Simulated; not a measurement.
# Nudged elastic band, with input and output: Ba8Ti8O22F (charge −1) (part 3 of 3)

Ba8Ti8O22F (defect cell, 39 atoms in the cell, total charge −1); DFT PBE, scalar-relativistic, plane waves, PAW, PAW set soft_1, no spin polarisation; cutoff 420 eV, 2×2×2 k-mesh, Fermi–Dirac smearing of 0.02 eV. The structure derives from an entry of the Crystallography Open Database. It belongs to a series of runs on one base structure; here: band between the two ends.

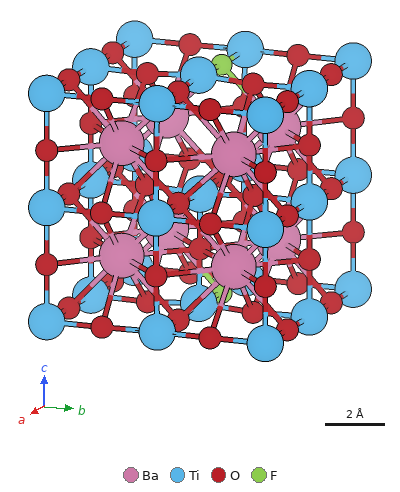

**Figure 1.** The input geometry (ball-and-stick view of the cell of the calculation, seen slightly off an axis). An atom can appear more than once, as a periodic image.

**The last band as extended XYZ (Å, eV, eV/Å)**
```
39
Lattice="8.0146 0.0000 0.0000 0.0000 8.0146 0.0000 0.0000 0.0000 8.0146" Properties=species:S:1:pos:R:3:forces:R:3 image=0 energy=-80936.38830
Ba    1.9719    1.9493    2.0241   -0.0034  -0.0074   0.0028
Ti    0.0008   -0.0054   -0.0030   -0.0221  -0.0040   0.0124
O     2.0003   -0.0049   -0.0062    0.0025  -0.0003  -0.0072
O     0.0014    2.0213   -0.0022    0.0100   0.0033  -0.0035
O    -0.0006   -0.0051    1.9984    0.0003   0.0007   0.0028
Ba    1.9643    1.9478    5.9759   -0.0010  -0.0001   0.0044
Ti   -0.0056   -0.0053    4.0021    0.0035   0.0011  -0.0214
O     1.9998   -0.0050    4.0032   -0.0007   0.0009  -0.0052
O    -0.0014    2.0016    4.0028   -0.0031  -0.0021   0.0001
O    -0.0026   -0.0054    6.0069    0.0011   0.0010   0.0021
Ba    1.9721    6.0554    2.0249   -0.0035   0.0028  -0.0025
Ti   -0.1200    4.0016   -0.0118    0.0046   0.0075  -0.0017
F     2.0261    4.0017   -0.0359   -0.0140  -0.0008   0.0045
O     0.0025    5.9828   -0.0018    0.0052  -0.0054  -0.0044
O    -0.0012    4.0018    1.9840    0.0004  -0.0001  -0.0079
Ba    1.9645    6.0566    5.9750   -0.0013  -0.0027   0.0107
Ti   -0.0052    4.0019    4.0200   -0.0131   0.0014  -0.0006
O     2.0355    4.0019    4.0550    0.0221   0.0004   0.0010
O    -0.0013    6.0028    4.0024   -0.0033  -0.0014   0.0017
O     0.0069    4.0021    6.0296   -0.0001  -0.0007   0.0139
Ba    6.0337    1.9441    2.0296    0.0022  -0.0034   0.0004
Ti    3.9943   -0.0054   -0.0267    0.0104  -0.0010   0.0059
O     5.9971   -0.0057   -0.0058   -0.0002   0.0009  -0.0017
O     3.9833    2.0651   -0.0671   -0.0003   0.0159   0.0048
O     3.9963   -0.0053    1.9930   -0.0031   0.0026  -0.0031
Ba    6.0328    1.9461    5.9785    0.0007  -0.0033  -0.0004
Ti    4.0003   -0.0049    4.0145    0.0080  -0.0072  -0.0008
O     6.0025   -0.0053    4.0019   -0.0004   0.0011   0.0006
O     3.9974    2.0310    4.0426    0.0013   0.0098   0.0029
O     3.9963   -0.0059    6.0035   -0.0019   0.0038   0.0092
Ba    6.0337    6.0599    2.0295    0.0015   0.0025   0.0022
Ti    4.1237    4.0020    0.0970    0.0039   0.0003  -0.0295
O     5.9834    4.0019   -0.0461   -0.0032   0.0015  -0.0010
O     3.9826    5.9385   -0.0659    0.0023  -0.0137  -0.0007
O     4.0112    4.0018    1.9844    0.0096  -0.0009   0.0111
Ba    6.0329    6.0576    5.9787    0.0000   0.0042  -0.0023
Ti    3.9957    4.0018    3.9027   -0.0172   0.0072   0.0074
O     5.9784    4.0020    4.0532    0.0006  -0.0003  -0.0079
O     3.9974    5.9732    4.0427    0.0016  -0.0143   0.0007
39
Lattice="8.0146 0.0000 0.0000 0.0000 8.0146 0.0000 0.0000 0.0000 8.0146" Properties=species:S:1:pos:R:3:forces:R:3 image=1 energy=-80935.77960
Ba    1.9792    1.9396    2.0366    0.0137   0.0216  -0.0299
Ti    0.0108   -0.0040    0.0094    0.0123   0.0002  -0.0462
O     2.0078   -0.0040    0.0136    0.0365   0.0000  -0.0225
O     0.0495    2.0354   -0.0018   -0.0050  -0.0034  -0.0335
O    -0.0131   -0.0040    2.0016    0.0329   0.0000  -0.0192
Ba    1.9565    1.8852    5.9455    0.0842   0.0855  -0.0118
Ti   -0.0258   -0.0040    3.9933    0.0278   0.0003   0.0098
O     1.9951   -0.0040    3.9784    0.0234   0.0000   0.0024
O    -0.0114    2.0014    4.0015    0.0287   0.0032  -0.0230
O    -0.0210   -0.0040    6.0104    0.0795  -0.0001  -0.0072
Ba    1.9792    6.0670    2.0367    0.0139  -0.0218  -0.0304
Ti   -0.1173    4.0033   -0.0381    0.1115   0.0003  -0.0358
F     2.3270    4.0033   -0.6707   -0.8728  -0.0001   1.0752
O     0.0495    5.9713   -0.0018   -0.0049   0.0030  -0.0334
O     0.0852    4.0033    1.9493    0.0602   0.0000  -0.0419
Ba    1.9565    6.1214    5.9455    0.0841  -0.0852  -0.0116
Ti    0.0059    4.0033    4.0255   -0.0209   0.0003  -0.0166
O     2.0301    4.0033    4.0663    0.0419  -0.0001   0.0466
O    -0.0114    6.0052    4.0015    0.0286  -0.0036  -0.0229
O    -0.0291    4.0033    6.0231   -0.0740  -0.0001  -0.0570
Ba    6.0372    1.9540    2.0385    0.0176   0.0169  -0.0160
Ti    4.0124   -0.0040    0.0035   -0.0017  -0.0001  -0.0507
O     6.0181   -0.0040    0.0112    0.0128   0.0000  -0.0279
O     4.0193    2.0537   -0.0143    0.0227   0.0168  -0.0801
O     4.0129   -0.0040    2.0134    0.0055   0.0000  -0.0331
Ba    6.0325    1.9441    5.9877   -0.0087   0.0446  -0.0322
Ti    4.0098   -0.0040    4.0218    0.0117   0.0000  -0.0277
O     5.9998   -0.0040    4.0078    0.0107   0.0000  -0.0017
O     4.0014    2.0321    4.0574    0.0062  -0.0132  -0.0475
O     4.0057   -0.0040    6.0189   -0.0134   0.0000  -0.0123
Ba    6.0372    6.0526    2.0384    0.0176  -0.0169  -0.0156
Ti    4.1542    4.0033    0.0962    0.0109  -0.0001  -0.1417
O     6.0213    4.0033   -0.0021    0.0667   0.0000   0.0644
O     4.0193    5.9529   -0.0142    0.0228  -0.0167  -0.0802
O     3.9495    4.0033    1.9705    0.0177   0.0001  -0.0492
Ba    6.0325    6.0625    5.9877   -0.0087  -0.0446  -0.0324
Ti    3.9905    4.0033    3.9112    0.0241   0.0000   0.0678
O     5.9787    4.0033    4.0182    0.0776  -0.0001  -0.1273
O     4.0013    5.9745    4.0573    0.0062   0.0132  -0.0474
39
Lattice="8.0146 0.0000 0.0000 0.0000 8.0146 0.0000 0.0000 0.0000 8.0146" Properties=species:S:1:pos:R:3:forces:R:3 image=2 energy=-80935.03582
Ba    1.9859    1.9225    2.0432    0.0009  -0.0109   0.0042
Ti    0.0149   -0.0027    0.0138    0.0075   0.0002   0.0011
O     2.0080   -0.0027    0.0122    0.0094   0.0000  -0.0145
O     0.0589    2.0376    0.0013   -0.0178  -0.0056  -0.0133
O    -0.0084   -0.0027    2.0000    0.0165   0.0000   0.0001
Ba    1.9344    1.8383    5.9419    0.0146  -0.0160   0.0147
Ti   -0.0283   -0.0027    3.9791   -0.0113   0.0002  -0.0125
O     1.9980   -0.0026    3.9694    0.0068   0.0000   0.0072
O    -0.0092    2.0021    3.9982   -0.0013   0.0050  -0.0013
O    -0.0380   -0.0026    6.0054    0.0066  -0.0001   0.0073
Ba    1.9859    6.0868    2.0433    0.0011   0.0106   0.0037
Ti   -0.1465    4.0046   -0.0181    0.0066   0.0001   0.0442
F     2.7907    4.0046   -1.2169    0.0401   0.0000   0.0384
O     0.0589    5.9717    0.0013   -0.0177   0.0053  -0.0132
O     0.0664    4.0046    1.9459   -0.0026   0.0000  -0.0339
Ba    1.9344    6.1709    5.9419    0.0145   0.0162   0.0148
Ti    0.0326    4.0046    4.0399    0.0422   0.0003   0.0429
O     2.0254    4.0046    4.0274   -0.0224   0.0000  -0.0054
O    -0.0091    6.0072    3.9982   -0.0015  -0.0053  -0.0013
O     0.0206    4.0047    6.0331   -0.0058  -0.0001  -0.0232
Ba    6.0439    1.9498    2.0368    0.0042   0.0096   0.0037
Ti    4.0252   -0.0027    0.0178   -0.0067   0.0000  -0.0052
O     6.0268   -0.0027    0.0154   -0.0042   0.0000  -0.0036
O     4.0166    2.0457    0.0094   -0.0070   0.0012  -0.0072
O     4.0224   -0.0026    2.0197   -0.0029   0.0000  -0.0051
Ba    6.0505    1.9225    5.9932    0.0043  -0.0109   0.0015
Ti    4.0209   -0.0027    4.0222    0.0012   0.0000   0.0083
O     6.0072   -0.0027    3.9990   -0.0003   0.0000   0.0170
O     4.0084    2.0377    4.0665   -0.0129  -0.0052  -0.0177
O     4.0194   -0.0027    6.0154   -0.0142   0.0000   0.0085
Ba    6.0439    6.0594    2.0368    0.0042  -0.0096   0.0042
Ti    4.1571    4.0046    0.1498   -0.0306  -0.0001  -0.0272
O     5.9980    4.0046   -0.0502   -0.0003   0.0000  -0.0162
O     4.0166    5.9636    0.0094   -0.0070  -0.0011  -0.0073
O     3.9573    4.0046    1.9907   -0.0158   0.0001  -0.0004
Ba    6.0505    6.0867    5.9933    0.0043   0.0109   0.0013
Ti    3.9889    4.0046    3.8609    0.0446   0.0001   0.0056
O     5.9535    4.0047    4.0736   -0.0346  -0.0002  -0.0026
O     4.0084    5.9716    4.0664   -0.0130   0.0052  -0.0176
39
Lattice="8.0146 0.0000 0.0000 0.0000 8.0146 0.0000 0.0000 0.0000 8.0146" Properties=species:S:1:pos:R:3:forces:R:3 image=3 energy=-80935.78281
Ba    1.9831    1.9467    2.0280   -0.0328   0.0444  -0.0084
Ti    0.0173   -0.0013    0.0055   -0.0291   0.0001   0.0104
O     2.0141   -0.0013    0.0012   -0.0113   0.0000  -0.0134
O     0.0525    2.0348   -0.0030   -0.0471  -0.0132   0.0058
O     0.0032   -0.0013    1.9953   -0.0018   0.0000   0.0113
Ba    1.9409    1.8881    5.9667   -0.0115   0.0854   0.0842
Ti   -0.0114   -0.0013    3.9845    0.0101   0.0001   0.0272
O     2.0058   -0.0013    3.9893   -0.0078   0.0000   0.0790
O    -0.0032    2.0041    3.9988   -0.0230   0.0034   0.0285
O    -0.0263   -0.0013    6.0052    0.0023   0.0000   0.0243
Ba    1.9831    6.0652    2.0281   -0.0327  -0.0445  -0.0087
Ti   -0.0936    4.0060   -0.0143    0.0683   0.0000   0.0252
F     3.3411    4.0060   -1.6787    1.0747   0.0000  -0.8724
O     0.0525    5.9772   -0.0030   -0.0472   0.0130   0.0059
O     0.0136    4.0060    1.9743   -0.1276   0.0000   0.0771
Ba    1.9409    6.1238    5.9666   -0.0115  -0.0853   0.0844
Ti    0.0208    4.0060    4.0156   -0.0165   0.0002  -0.0190
O     2.0183    4.0060    3.9808   -0.0561   0.0000  -0.0734
O    -0.0032    6.0079    3.9988   -0.0231  -0.0035   0.0284
O     0.0620    4.0060    6.0404    0.0455  -0.0001   0.0400
Ba    6.0483    1.9566    2.0327   -0.0154   0.0167   0.0173
Ti    4.0135   -0.0013    0.0076   -0.0521   0.0000   0.0004
O     6.0232   -0.0013    0.0084   -0.0323   0.0000   0.0052
O     3.9955    2.0564    0.0148   -0.0800   0.0169   0.0225
O     4.0210   -0.0013    2.0137   -0.0279   0.0000   0.0115
Ba    6.0465    1.9423    5.9892   -0.0301   0.0218   0.0142
Ti    4.0191   -0.0013    4.0207   -0.0450   0.0000   0.0138
O     6.0115   -0.0013    3.9971   -0.0196   0.0000   0.0326
O     4.0081    2.0380    4.0596   -0.0332  -0.0030  -0.0049
O     4.0235   -0.0013    6.0181   -0.0223   0.0000   0.0352
Ba    6.0483    6.0553    2.0327   -0.0155  -0.0167   0.0176
Ti    4.1060    4.0060    0.1498   -0.1410  -0.0001   0.0113
O     5.9805    4.0060   -0.0551   -0.0497   0.0000   0.0183
O     3.9955    5.9555    0.0149   -0.0800  -0.0168   0.0224
O     4.0079    4.0060    2.0169    0.0638   0.0000   0.0663
Ba    6.0465    6.0697    5.9892   -0.0302  -0.0218   0.0140
Ti    3.9718    4.0060    3.8931   -0.0354   0.0000   0.1103
O     5.9594    4.0060    4.0952   -0.0427  -0.0002   0.0604
O     4.0080    5.9740    4.0596   -0.0333   0.0030  -0.0049
39
Lattice="8.0146 0.0000 0.0000 0.0000 8.0146 0.0000 0.0000 0.0000 8.0146" Properties=species:S:1:pos:R:3:forces:R:3 image=4 energy=-80936.38848
Ba    1.9761    1.9509    2.0315    0.0005   0.0017  -0.0003
Ti    0.0135    0.0000   -0.0011   -0.0043   0.0000   0.0049
O     2.0021    0.0000   -0.0056    0.0017   0.0000  -0.0005
O     0.0418    2.0369   -0.0038   -0.0004  -0.0007   0.0014
O    -0.0002    0.0000    2.0004   -0.0013   0.0000   0.0010
Ba    1.9750    1.9527    5.9764   -0.0026   0.0014   0.0015
Ti   -0.0013    0.0000    4.0079   -0.0012   0.0000   0.0006
O     2.0050    0.0000    4.0100    0.0005   0.0000   0.0002
O     0.0004    2.0067    4.0113   -0.0006   0.0001   0.0006
O     0.0003    0.0000    6.0127    0.0014   0.0000  -0.0015
Ba    1.9761    6.0637    2.0315    0.0005  -0.0017  -0.0003
Ti   -0.0992    4.0073   -0.0063    0.0014   0.0000  -0.0148
F     3.9799    4.0073   -1.9780   -0.0042   0.0000   0.0070
O     0.0418    5.9777   -0.0038   -0.0004   0.0007   0.0014
O     0.0497    4.0073    1.9779    0.0020   0.0000   0.0014
Ba    1.9750    6.0619    5.9764   -0.0026  -0.0014   0.0015
Ti    0.0174    4.0073    4.0067    0.0052   0.0000  -0.0068
O     2.0284    4.0073    4.0194   -0.0007   0.0000   0.0049
O     0.0004    6.0079    4.0113   -0.0006  -0.0001   0.0006
O     0.0542    4.0073    6.0503   -0.0021   0.0000   0.0001
Ba    6.0423    1.9499    2.0319    0.0005  -0.0011  -0.0026
Ti    3.9867    0.0000   -0.0083    0.0007   0.0000   0.0067
O     6.0053    0.0000   -0.0059    0.0001   0.0000   0.0005
O     3.9457    2.0718   -0.0190    0.0009  -0.0034   0.0003
O     4.0072    0.0000    1.9955   -0.0011   0.0000   0.0002
Ba    6.0369    1.9542    5.9847    0.0028  -0.0008   0.0021
Ti    4.0100    0.0000    4.0116   -0.0011   0.0000  -0.0012
O     6.0111    0.0000    4.0118   -0.0002   0.0000   0.0017
O     4.0106    2.0266    4.0154   -0.0003  -0.0005   0.0003
O     4.0056    0.0000    6.0136    0.0022   0.0000  -0.0045
Ba    6.0423    6.0647    2.0319    0.0005   0.0011  -0.0026
Ti    4.1078    4.0073    0.1229    0.0035   0.0000  -0.0039
O     5.9975    4.0073    0.0106   -0.0048   0.0000   0.0044
O     3.9457    5.9428   -0.0190    0.0009   0.0034   0.0003
O     3.9652    4.0073    1.9817    0.0007   0.0000   0.0026
Ba    6.0369    6.0604    5.9847    0.0028   0.0008   0.0021
Ti    4.0005    4.0073    3.8938    0.0002   0.0000  -0.0104
O     5.9966    4.0073    4.0115   -0.0003   0.0000   0.0012
O     4.0106    5.9880    4.0154   -0.0003   0.0005   0.0003
```

This output came from the following input.

**The input**
```yaml
crystal:
  lattice:
    - [8.0146, 0.0, 0.0]
    - [0.0, 8.0146, 0.0]
    - [0.0, 0.0, 8.0146]
  atoms:
    - { symbol: Ba, position: [0.2460439, 0.2432235, 0.25255684] }
    - { symbol: Ti, position: [0.00010152, -0.00066797, -0.0003736] }
    - { symbol: O, position: [0.24957913, -0.00060976, -0.00077962] }
    - { symbol: O, position: [0.00017386, 0.25219762, -0.00026835] }
    - { symbol: O, position: [-7.385e-05, -0.00063631, 0.24934848] }
    - { symbol: Ba, position: [0.24509304, 0.24303007, 0.74562712] }
    - { symbol: Ti, position: [-0.00070166, -0.00066113, 0.49935448] }
    - { symbol: O, position: [0.24952327, -0.00062732, 0.49949081] }
    - { symbol: O, position: [-0.00017445, 0.24974909, 0.49943525] }
    - { symbol: O, position: [-0.00031964, -0.00068001, 0.7494932] }
    - { symbol: Ba, position: [0.24606881, 0.7555511, 0.25264836] }
    - { symbol: Ti, position: [-0.01496902, 0.49929162, -0.00147818] }
    - { symbol: F, position: [0.25279859, 0.49930515, -0.00447722] }
    - { symbol: O, position: [0.0003105, 0.74648715, -0.00022155] }
    - { symbol: O, position: [-0.00014821, 0.49931216, 0.24754948] }
    - { symbol: Ba, position: [0.24511282, 0.75569786, 0.74552] }
    - { symbol: Ti, position: [-0.00065132, 0.49932102, 0.50158656] }
    - { symbol: O, position: [0.25397095, 0.49932153, 0.50595157] }
    - { symbol: O, position: [-0.00016559, 0.74898093, 0.49938433] }
    - { symbol: O, position: [0.00086335, 0.49935532, 0.75232448] }
    - { symbol: Ba, position: [0.7528326, 0.24257415, 0.25324119] }
    - { symbol: Ti, position: [0.49837941, -0.00066931, -0.00333346] }
    - { symbol: O, position: [0.74827683, -0.0007149, -0.00072461] }
    - { symbol: O, position: [0.49700271, 0.25766483, -0.00837743] }
    - { symbol: O, position: [0.49863091, -0.00066562, 0.24866554] }
    - { symbol: Ba, position: [0.7527324, 0.24281564, 0.74594921] }
    - { symbol: Ti, position: [0.4991275, -0.00060762, 0.50089654] }
    - { symbol: O, position: [0.74894376, -0.0006575, 0.49932031] }
    - { symbol: O, position: [0.49877088, 0.25341485, 0.50440966] }
    - { symbol: O, position: [0.4986302, -0.00073681, 0.7490647] }
    - { symbol: Ba, position: [0.75284402, 0.75610781, 0.25322293] }
    - { symbol: Ti, position: [0.51452931, 0.49933382, 0.0120984] }
    - { symbol: O, position: [0.74656777, 0.49932668, -0.00574921] }
    - { symbol: O, position: [0.49691419, 0.74096433, -0.00822766] }
    - { symbol: O, position: [0.50048205, 0.49930804, 0.24759608] }
    - { symbol: Ba, position: [0.75274422, 0.75582289, 0.74597131] }
    - { symbol: Ti, position: [0.49855598, 0.49930842, 0.48695392] }
    - { symbol: O, position: [0.745939, 0.49933622, 0.50572925] }
    - { symbol: O, position: [0.49876176, 0.74528486, 0.50441417] }
total_charge: -1
basis:
  ecutwfc: 420.0
kpoints:
  mp_grid: { grid: [2, 2, 2] }
hamiltonian:
  xc: pbe
  pseudopotentials: { kind: paw, paw: { folder: soft_1 } }
scf:
  occupations: { method: fermi_dirac, width: 0.02 }
  lower_state_search: "off"
neb:
  images: 3
  f_tol: 0.05
  initial_path: linear
  max_iterations: 68
  final_atoms:
    - { symbol: Ba, position: [0.24655702, 0.2434124, 0.25347014] }
    - { symbol: Ti, position: [0.00168221, 0.0, -0.00014031] }
    - { symbol: O, position: [0.2498126, 0.0, -0.00069722] }
    - { symbol: O, position: [0.00521622, 0.25414596, -0.00047997] }
    - { symbol: O, position: [-2.595e-05, 0.0, 0.24959825] }
    - { symbol: Ba, position: [0.24642989, 0.24364621, 0.7456944] }
    - { symbol: Ti, position: [-0.00015799, 0.0, 0.50006862] }
    - { symbol: O, position: [0.25016297, 0.0, 0.50033924] }
    - { symbol: O, position: [4.455e-05, 0.2503863, 0.5004975] }
    - { symbol: O, position: [3.51e-05, 0.0, 0.7502178] }
    - { symbol: Ba, position: [0.24655702, 0.7565876, 0.25347014] }
    - { symbol: Ti, position: [-0.01237811, 0.5, -0.00078631] }
    - { symbol: F, position: [0.49658158, 0.5, -0.2467971] }
    - { symbol: O, position: [0.00521622, 0.74585404, -0.00047997] }
    - { symbol: O, position: [0.0061988, 0.5, 0.24678194] }
    - { symbol: Ba, position: [0.24642989, 0.75635379, 0.7456944] }
    - { symbol: Ti, position: [0.00217648, 0.5, 0.4999288] }
    - { symbol: O, position: [0.25308608, 0.5, 0.50151079] }
    - { symbol: O, position: [4.455e-05, 0.7496137, 0.5004975] }
    - { symbol: O, position: [0.00676827, 0.5, 0.7549074] }
    - { symbol: Ba, position: [0.75391518, 0.24329507, 0.25352037] }
    - { symbol: Ti, position: [0.49742535, 0.0, -0.00103533] }
    - { symbol: O, position: [0.7493003, 0.0, -0.00073926] }
    - { symbol: O, position: [0.49231494, 0.25850667, -0.00237301] }
    - { symbol: O, position: [0.49998181, 0.0, 0.24897905] }
    - { symbol: Ba, position: [0.75324372, 0.24382776, 0.74672779] }
    - { symbol: Ti, position: [0.50033799, 0.0, 0.50053035] }
    - { symbol: O, position: [0.75001384, 0.0, 0.50055717] }
    - { symbol: O, position: [0.50040811, 0.2528617, 0.50101609] }
    - { symbol: O, position: [0.49978657, 0.0, 0.7503358] }
    - { symbol: Ba, position: [0.75391518, 0.75670493, 0.25352037] }
    - { symbol: Ti, position: [0.51254406, 0.5, 0.01532846] }
    - { symbol: O, position: [0.74831581, 0.5, 0.00132733] }
    - { symbol: O, position: [0.49231494, 0.74149333, -0.00237301] }
    - { symbol: O, position: [0.49474205, 0.5, 0.24726711] }
    - { symbol: Ba, position: [0.75324372, 0.75617224, 0.74672779] }
    - { symbol: Ti, position: [0.49914679, 0.5, 0.48584319] }
    - { symbol: O, position: [0.74820413, 0.5, 0.50052761] }
    - { symbol: O, position: [0.50040811, 0.7471383, 0.50101609] }
  order_check: true
```

Command:
```bash
dft run input.yaml --threads 4 --pin off --max-ram 10240MiB --backend cpu --events-out ev --progress --plain --runs-dir out
```

**Key numbers**

| quantity | value |
| --- | --- |
| outcome | converged |
| highest image above the start | 1.353 eV |
| highest image above the end | 1.353 eV |
| electrons treated | 316 |
| hardware | 4 threads of AMD EPYC (Zen 3), 32 GiB of memory available, shared host |
| wall time | 14 min (CPU time 49 min) |
| peak memory | 4.2 GiB |

**Remarks**

The cell is charged and computed with a neutralising background, so its energy and pressure depend on the cell and aren't those of a real crystal.
